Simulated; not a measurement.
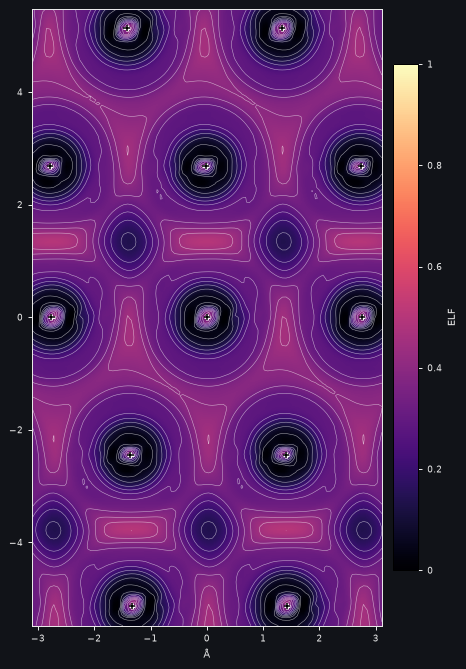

The electron localisation function on a plane through atoms (crosses mark nuclei in the plane).

These are results of Kohn-Sham DFT of a periodic cell, PBEsol, built-in PAW, not measurements.

Candidates:
A. Ga, a = 2.76 Å, b = 3.26 Å, c = 4.18 Å, α = 90.00°, β = 108.61°, γ = 90.00°. Space group P2₁/m; a cell that goes back to a database of computed crystals (as listed there, or changed since), not necessarily the ambient phase.
B. TiAl, a = 2.80 Å, b = 2.80 Å, c = 4.00 Å, α = 90.00°, β = 90.00°, γ = 90.00°. Space group P4/mmm.
C. CoSi₂, a = 5.25 Å, b = 5.25 Å, c = 5.25 Å, α = 90.00°, β = 90.00°, γ = 90.00°. Space group Fm-3m; computed pressure about 8 GPa in this cell; the program warned that a starting moment wasn't kept; spin-polarised, but the moments vanished.

> Which candidate gave the map?

Candidate A: Ga on the (011) plane of the conventional cell, which holds Ga. Ga–Ga (2.69 Å): the ELF reaches about 0.50 near the midpoint. Ga–Ga (2.76 Å): the ELF is about 0.45 at the midpoint.

Run times: 3 timed runs behind this (PBEsol single point; inputs of 2 to 3 atoms) took 1.6 to 5.6 s of wall time each, on 1 to 2 threads of Intel Xeon 6975P-C (Granite Rapids) or Intel Xeon at 2.3 GHz. The hosts were shared, and the program was a development build.
